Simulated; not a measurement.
Consider HfO₂.

The calculation's input:

```
crystal:
  lattice:
    - [5.21946336, 0.0, 0.0]
    - [0.0, 5.00476369, 0.0]
    - [0.0, 0.0, 5.03268505]
  atoms:
    - { symbol: Hf, position: [0.966994, 0.73252082, 0.74144035] }
    - { symbol: Hf, position: [0.533006, 0.73252082, 0.24144035] }
    - { symbol: Hf, position: [0.466994, 0.26747918, 0.74144035] }
    - { symbol: Hf, position: [0.033006, 0.26747918, 0.24144035] }
    - { symbol: O, position: [0.63212745, 0.9286454, 0.87926726] }
    - { symbol: O, position: [0.86787255, 0.9286454, 0.37926726] }
    - { symbol: O, position: [0.23394852, 0.53988305, 0.49229239] }
    - { symbol: O, position: [0.26605148, 0.53988305, 0.99229239] }
    - { symbol: O, position: [0.76605148, 0.46011695, 0.99229239] }
    - { symbol: O, position: [0.73394852, 0.46011695, 0.49229239] }
    - { symbol: O, position: [0.13212745, 0.0713546, 0.87926726] }
    - { symbol: O, position: [0.36787255, 0.0713546, 0.37926726] }
hamiltonian:
  xc: { exchange: rpw86, correlation: pbe }
  pseudopotentials: { kind: paw }
kpoints:
  mp_grid: { grid: [5, 6, 5] }
scf:
  occupations: { method: fermi_dirac, width: 0.05 }
output:
  forces: true
  stress: true
  write_density: true
  write_potential: true
  elf: true
  volumetric_format: npy
relax:
  f_tol: 0.01
  max_steps: 40
  cell: { stress_tol: 0.05 }
```

Launched as:

```sh
dft run input.yaml --threads 2 --pin off --max-ram 5120MiB --backend cpu --events-out ev --progress --plain --runs-dir out
```

Below, planes, directions and counts refer to the conventional cell (a = 5.36 Å, b = 5.12 Å, c = 5.16 Å, α = 90.00°, β = 90.00°, γ = 90.00°).

The fields are those of the relaxed geometry.

Space group Pca2₁; a structure from a database of computed crystals, not necessarily the ambient phase.

The calculation used Kohn-Sham DFT of a periodic cell, rPW86-PBE, built-in PAW.

**What can the converged valence pseudo-density and electron localisation function tell about the bonding?**

Hf–O (2.15 Å): ρ is about 0.64 e/Å³ halfway; the ELF peaks at about 0.85 in the valence shell of O, 0.6 Å from its nucleus, and drops to about 0.20 between the two atoms; no shared electron pair shows on this line.
Hf–O (2.19 Å): the density is about 0.57 e/Å³ at the midpoint; the ELF peaks at about 0.85 in the valence shell of O, 0.6 Å from its nucleus, and drops to about 0.15 between the two atoms (no shared electron pair shows on this line).
Hf–O (2.29 Å): ρ at the midpoint is about 0.44 e/Å³; the ELF peaks at about 0.85 in the valence shell of O, 0.6 Å from its nucleus, and drops to about 0.15 between the two atoms; no localised pair shows between them.
Hf–O (2.34 Å): the density is about 0.38 e/Å³ at the midpoint; the ELF peaks at about 0.85 in the valence shell of O, 0.6 Å from its nucleus, and drops to about 0.10 between the two atoms (no localised pair shows between them).

**Metal or insulator at this level of theory?**

It is gapped, with a Kohn–Sham gap of 4.3 eV on the k-point mesh, an upper bound to the gap of this method.

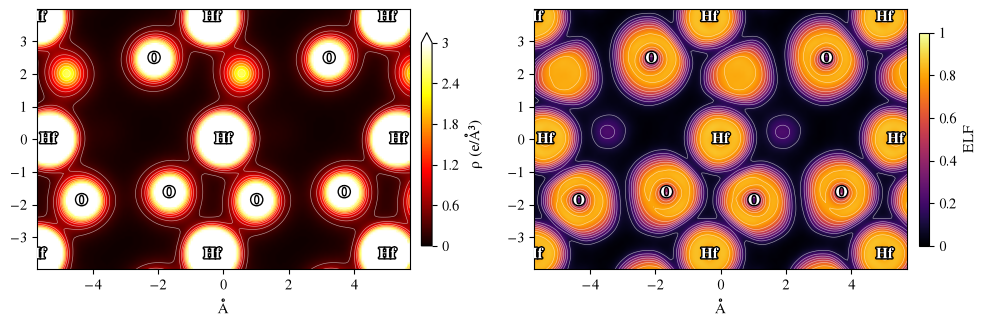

Computed valence pseudo-density and electron localisation function on the (011) plane of the conventional cell, in this order. Atoms just off the plane (O, 0.5 Å away) can leave unmarked features too.

Core electrons are frozen (PAW), and the valence fields are smoothed inside the atomic spheres.

Run time: the rPW86-PBE cell relaxation behind this (12 atoms in its input) took 5.5 min (wall time) on 2 threads of Arm Neoverse V1, with a peak memory of 0.7 GiB. The host was shared, and the program was a development build.
